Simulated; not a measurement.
Read the following structure.

```xyz
17
Lattice="0.0000 5.9598 -5.9598 -5.9598 0.0000 -5.9598 -5.9598 5.9598 0.0000" Properties=species:S:1:pos:R:3 pbc="T T T"
In   -7.4783    7.5271  -10.3990
In   -7.4806    4.4398   -7.3133
In   -4.4996    7.4176   -7.4142
In   -4.6074    4.4380   -4.4388
In  -10.3524   10.4010  -10.3997
In  -10.4599    7.4200   -7.4207
In   -7.4792   10.3992   -7.5275
In   -7.4816    7.3123   -4.4395
P     0.0000    0.0000    0.0000
P    -0.0011    2.9207   -2.9211
P    -3.0321    5.9514   -8.8865
P    -3.0400    2.9199   -5.9596
P    -3.0305    8.8886   -5.9495
P    -3.0397    5.9593   -2.9207
P    -5.9668    8.8862   -8.8858
P    -5.9700    5.9492   -5.9488
In   -1.5205    4.4406   -4.4417
```

Question: Before looking at a picture, describe the arrangement of atoms.

Answer: The structure is one of In$_{9}$P$_{8}$. The cell comprises 1 formula unit: 9 In, 8 P. Each In atom has four P in a tetrahedral arrangement at 2.53 to 2.66 Å around it. Some metal-metal contacts may not be counted. The bonds build a three-dimensional framework.

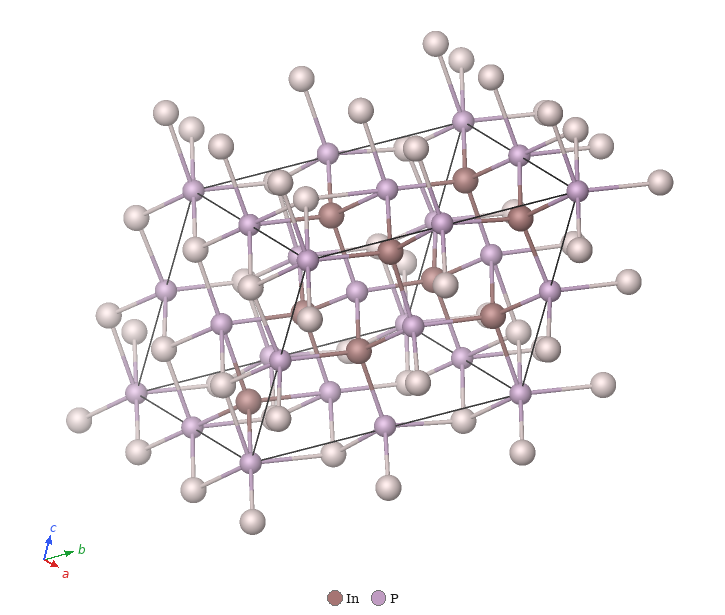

View slightly off an axis, drawn as a ball-and-stick model. The edges of the simulation cell are marked. Neighbours across the faces are drawn wherever a bond reaches them, in fainter colours. Colours: indium brown, phosphorus pink.

Origin of the cell: a structure listed in the Materials Project, repeated into a supercell with a point defect put in. Later steps of the study changed the cell or its atoms. The atoms were relaxed in a fixed cell with DFT PBE, scalar-relativistic, plane waves, PAW.

The PBE relaxation behind this (17 atoms in its input) took 1.7 min on 4 threads of Intel Xeon 6975P-C (Granite Rapids), with a peak memory of 1.7 GiB. The command was `dft run input.yaml --threads 4 --pin off --max-ram 10240MiB --backend cpu --events-out ev --progress --plain --runs-dir out`. The host was shared, so the time is rough. The program was a development build.
